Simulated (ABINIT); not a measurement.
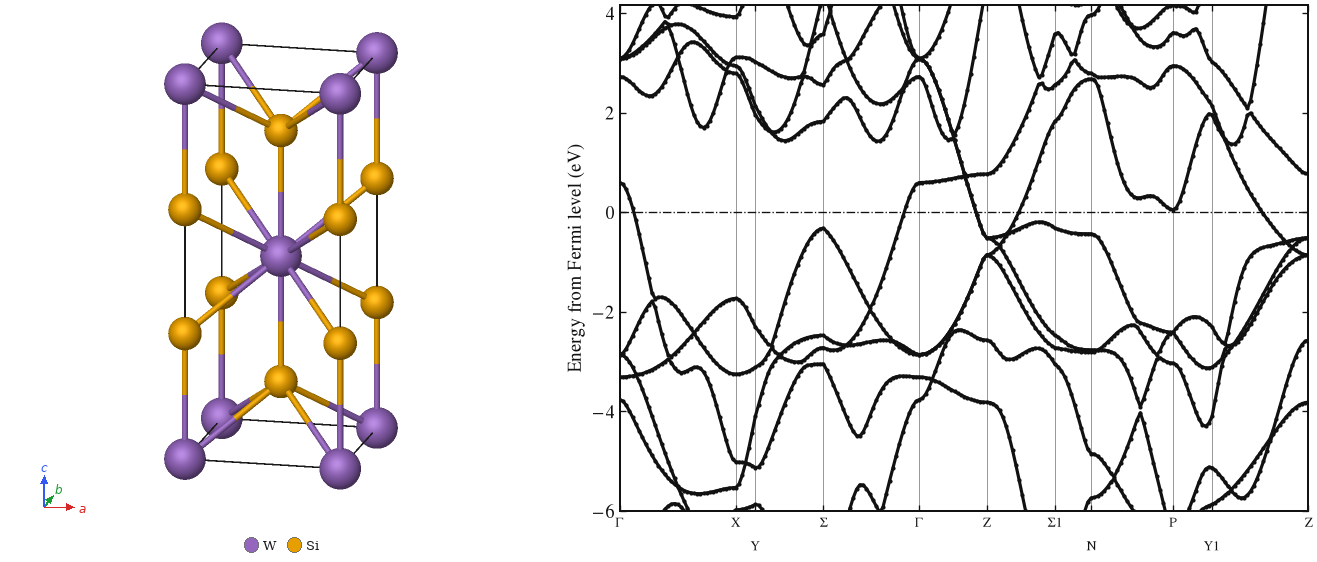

Band structure, beside the structure. Energies are counted from the Fermi level. The path runs straight from each named point to the next.

System: WSi2, space group I4/mmm (No. 139), 3 atoms in the primitive cell; a = 3.214 Å, c = 7.830 Å (tetragonal axes).

Method: PW91, JTH PAW PBE v2.0, no spin polarisation, no spin-orbit coupling, 12×12×12 k mesh, 408 eV cutoff, Fermi-Dirac smearing of 0.05 eV (ABINIT 10.8.3 (patched build)).

Does this material conduct, going by its bands?

Answer. A metal: 2 bands cross the Fermi level along this path.

Which levels at Z lie nearest to the Fermi level?

Answer. At Z the nearest levels lie 0.52 eV below and 0.77 eV above the Fermi level.

The PAW data sets were made with another functional. Spin-orbit coupling is left out, which matters for W. In reduced coordinates of the cell that was run, X is (0, 0, 0.5), Y is (−0.084, 0.084, 0.5), Σ is (−0.292, 0.292, 0.292), Z is (0.5, 0.5, −0.5), Σ1 is (0.292, 0.708, −0.292), N is (0, 0.5, 0), P is (0.25, 0.25, 0.25) and Y1 is (0.5, 0.5, −0.084).

The PW91 band structure behind this (3 atoms in its input) took 4.4 min of wall time on one thread of Intel Xeon 6975P-C (Granite Rapids). The command was `abinit run.abi > log 2>&1`. The host was shared with other jobs.
